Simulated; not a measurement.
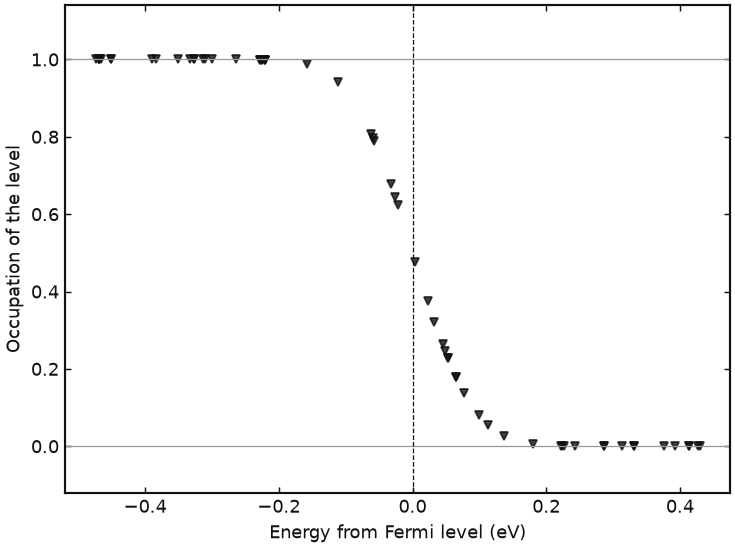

Occupations of the one-electron levels of the k mesh against their energy, from a run on VS, space group P6_3/mmc, 4 atoms in the cell, with the program.

### Name the smearing function and its width.

Gaussian smearing with a width of 0.1 eV. The occupations stay between 0 and 1 and die off fast, as an error function; the slope at the Fermi level is 1/(√π × width).

The run behind this (4 atoms in its input) needed 5.8 s of wall time on one thread of Arm Neoverse V2. The host was shared, and the program was a development build.
